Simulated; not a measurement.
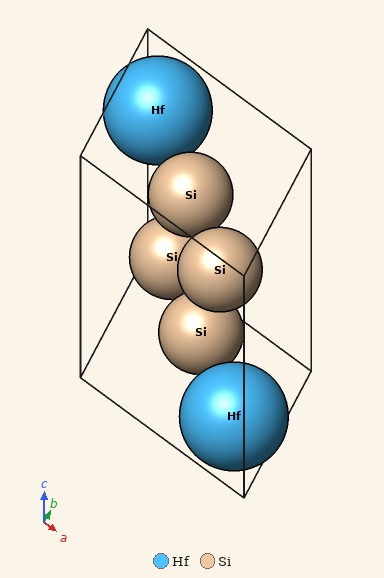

View slightly off an axis, drawn as a spheres-only model. The frame is the simulation cell; atoms at its boundary are shown with their periodic copies.

Here is the input:
```yaml
crystal:
  lattice:
    - [1.8412674767, -7.2960000675, 0.0]
    - [1.8412674767, 7.2960000675, 0.0]
    - [0.0, 0.0, 3.6597920136]
  atoms:
    - { symbol: Hf, position: [0.8945372349, 0.1054627651, 0.25] }
    - { symbol: Hf, position: [0.1054627651, 0.8945372349, 0.75] }
    - { symbol: Si, position: [0.5542797285, 0.4457202715, 0.25] }
    - { symbol: Si, position: [0.4457202715, 0.5542797285, 0.75] }
    - { symbol: Si, position: [0.2502818286, 0.7497181714, 0.25] }
    - { symbol: Si, position: [0.7497181714, 0.2502818286, 0.75] }
basis:
  ecutwfc: 420
kpoints:
  mp_grid: { grid: [10, 10, 10] }
  band_path:
    path:
      - [[0.0, 0.0, 0.0], [-0.5, 0.5, 0.0], [-0.26592224, 0.73407776, 0.0]]
      - [[0.26592224, 0.26592224, 0.0], [0.0, 0.0, 0.0], [0.0, 0.0, 0.5], [0.26592224, 0.26592224, 0.5]]
      - [[-0.26592224, 0.73407776, 0.5], [-0.5, 0.5, 0.5], [-0.5, 0.5, 0.0]]
      - [[0.0, 0.0, 0.0], [0.0, 0.5, 0.0], [0.0, 0.5, 0.5], [0.0, 0.0, 0.5], [-0.5, 0.5, 0.5]]
    npoints: 14
hamiltonian:
  xc: pbe
scf:
  occupations: { method: gaussian, width: 0.1 }
  n_extra_bands: 15
output:
  forces: true
  stress: true
  eigenvalues: true
  populations: true
  dos: { projected: true, de: 0.02, nscf_kmesh: { grid: [15, 15, 15] } }
  bader: true
  write_density: true
  write_potential: true
  elf: true
  volumetric_format: npy
```
Run as:
```sh
dft run input.yaml --threads 2 --pin off --max-ram 5120MiB --backend cpu --events-out ev --progress --plain --runs-dir out
```

Method used: unnamed code, DFT PBE, scalar-relativistic, plane waves, PAW. It ran with a kinetic-energy cutoff of 420 eV, the zone sampled with 10×10×10 points, Gaussian smearing of 0.1 eV, no spin polarisation.

### Predict the Bader charges.

Hf +1.35 e; Si -0.83 to -0.52 e.

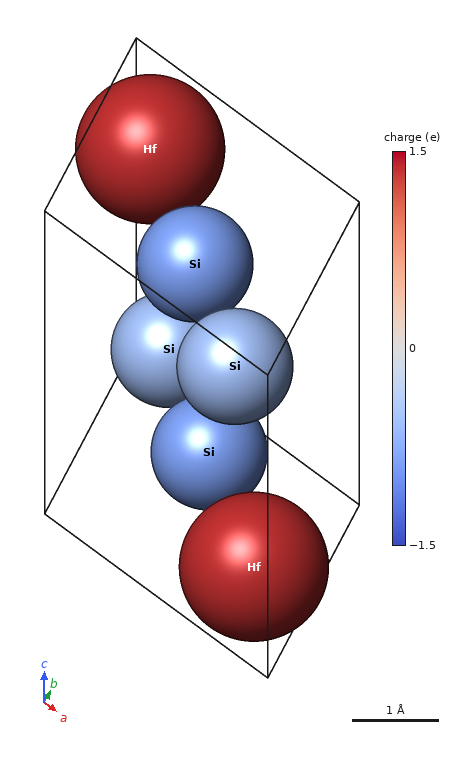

The atoms coloured by those charges.

Its origin is a structure as deposited in the Crystallography Open Database. Earlier steps of the study may have refined or changed the cell and positions. A calculation with the program used it as input.
